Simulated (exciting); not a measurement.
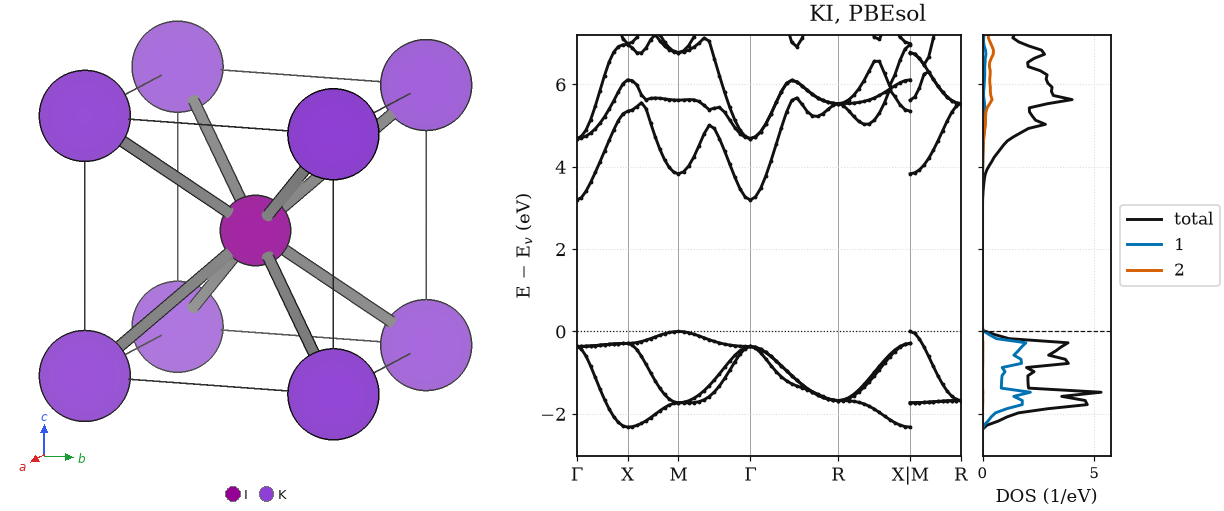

Band structure and density of states, beside the structure. Energies are counted from the top of the valence band. The partial curves are projected inside the muffin-tin spheres; the rest of the total lies in parts that aren't drawn and between the spheres.

System: CsCl-type KI, space group Pm-3m, 2 atoms in the cell; cubic a = 4.291 Å.

exciting; PBEsol, all-electron LAPW+lo, shipped species files, valence relativity iora*, no spin polarisation, no spin-orbit coupling, 6×6×6 k mesh, Fermi-Dirac smearing of 0.1 eV.

> The numbered curves are projections. Which is which? The candidates: I p, K d.

1 is I p; 2 is K d.

> Is there a gap? Give its size, its kind and where the band edges lie.

The material is gapped. The gap along this path is 3.19 eV and indirect, from the valence-band top at M to the conduction-band bottom at Γ; the smallest direct gap is 3.56 eV, at Γ.

Spin-orbit coupling is left out, which matters for I. LDA, GGA and most meta-GGA functionals understate gaps. The usual form of KI is rocksalt.

Timing: the PBEsol band structure behind this (2 atoms in its input) needed 6.2 min on one thread of Arm Neoverse V2. The command was `OMP_NUM_THREADS=1 exciting_smp`. The host was shared, so the time is rough.
